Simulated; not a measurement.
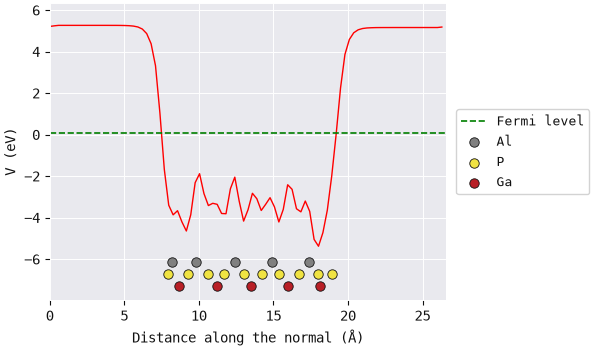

Plane-averaged electrostatic potential energy of an electron across the slab; circles at the bottom mark the heights of the atoms (positions after relaxation).

Calculation on a (111) slab cut from AlGaP₂ (P-4m2), ended by P above and Al below, 20 atoms in the cell.

Computed with an electronic-structure code: DFT PBEsol, scalar-relativistic, plane waves, PAW, no spin polarisation, 6×5×1 k mesh, 420 eV cutoff.

### Read off the work function of each face.

The work function is 5.07 eV at the right face and 5.17 eV at the left.

### How thick are slab and vacuum?

The outermost atoms are 11.0 Å apart, which leaves 15.6 Å of vacuum in a cell 26.6 Å high.

### Do the two faces differ, and what does that say about the slab's dipole?

The vacuum levels differ by 0.10 eV, so the slab carries a dipole along its normal.

The run may have settled in a state above the lowest, so this need not be the ground state.

Run time: the PBEsol relaxation behind this (20 atoms in its input) took 18 min of wall time on 2 threads of Intel Xeon Platinum 8488C (Sapphire Rapids), with a peak memory of 2.1 GiB. The host was shared, so the time is rough. The program was a development build.
